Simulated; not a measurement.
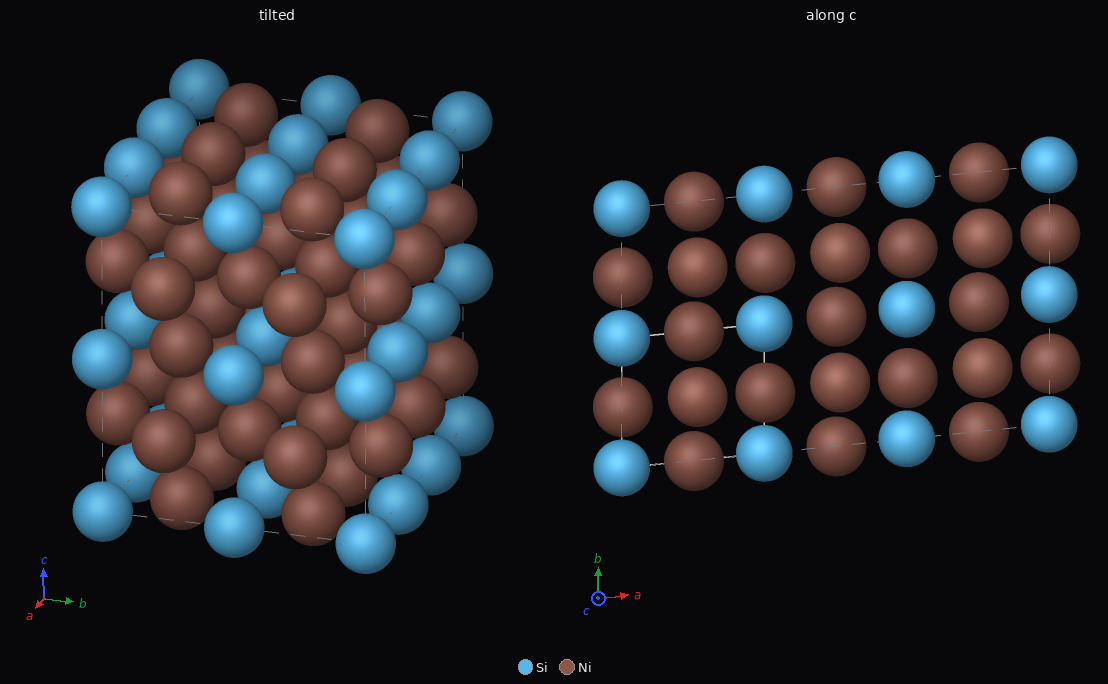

View slightly off an axis and along the c axis, drawn as a spheres-only model. Solid lines give the unit cell, repeated here 3×2×2 times.

SiNi₃, a = 3.45 Å, b = 3.12 Å, c = 3.58 Å, α = 91.94°, β = 88.91°, γ = 84.20°.

Method used: DFT PBEsol, scalar-relativistic, plane waves, PAW. It ran with a plane-wave cutoff of 420 eV, a 14×14×14 sampling of the Brillouin zone, Gaussian smearing of 0.15 eV, no spin polarisation (a spin-restricted run, not always the ground state).

### How large a gap does the method give, if there is one?

No gap: in this calculation bands cross the Fermi level.

### Give the pressure and its sign.

The computed pressure is 30.2 GPa (compressed: it would expand). The stress isn't hydrostatic: its largest component is 42.5 GPa in size.

Provenance: a structure as deposited in the Crystallography Open Database. The cell was then strained or its atoms displaced on purpose. An electronic-structure calculation with the program was run on it.

At this level of theory the run's own cell isn't at rest (compressed, at 30 GPa and forces up to 1.9 eV/Å), so its distances can differ from those at equilibrium, the more so the softer the solid.

The PBEsol single point behind this (4 atoms in its input) needed 68 s of wall time on 2 threads of Intel Xeon Platinum 8488C (Sapphire Rapids), with a peak memory of 1.6 GiB. The command was `dft run input.yaml --threads 2 --pin off --max-ram 5120MiB --backend cpu --events-out ev --progress --plain --runs-dir out`. The host was shared, and the program was a development build.
